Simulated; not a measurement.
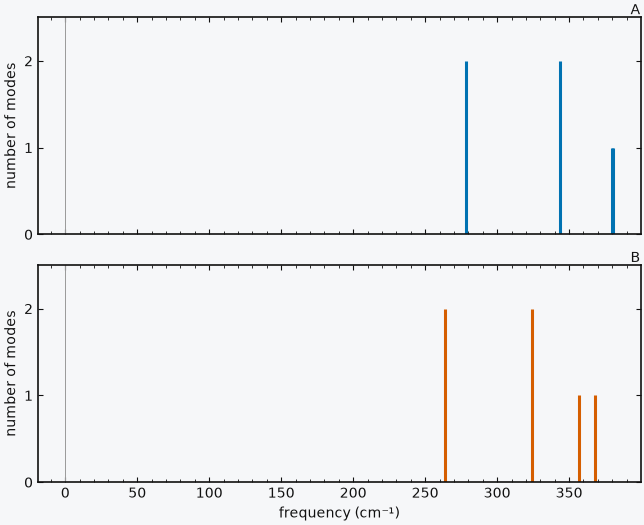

The figure compares two calculations of the zone-centre optical phonon frequencies (the three acoustic modes are left out). The first is for SnS₂, space group P-3m1 (No. 164).

Cell as given: a = 3.395 Å, b = 3.395 Å, c = 4.649 Å, α = 90.00°, β = 90.00°, γ = 120.00°; 3 atoms.

Method: harmonic phonon frequencies at the zone centre with atoms at rest in the given cell, without the long-range term of polar modes, the three translations left out, imaginary frequencies are negative; plane waves with PAW datasets, Γ-centred k mesh. Level: PBEsol, no spin polarisation.

wave cutoff 420 eV; k mesh 12×12×10; occupations Fermi–Dirac; smearing width 0.15 eV; pressure 40 GPa; phonon method linear response.

In the second, the cell is expanded by 5.1 % in volume, to 16.26 Å³/atom, with shape and atoms relaxed (pressure 30 GPa against 40).

Q: Which of A and B is the second calculation, and what did the change do?

A: B. The highest mode falls from 380.6 to 368.3 cm⁻¹ (−3.2 %) and the lowest optical mode falls from 278.7 to 264.0 cm⁻¹ (−5.3 %). The shift of the highest mode amounts to a Grüneisen parameter of 0.66.

For both, limits of the calculation: metal sensitive to the k mesh.

Of two timed runs behind this (PBEsol phonon), the shorter took 42 s of wall time and the longer 2.1 min, on one thread of AMD EPYC 9R45 (Zen 5) or Intel Xeon Platinum 8259CL (Skylake/Cascade Lake). Launch command: `dft run input.yaml --threads 1 --pin off --max-ram 3072MiB --backend cpu --events-out ev --progress --plain --runs-dir out`. The hosts were shared, and the program was a development build.
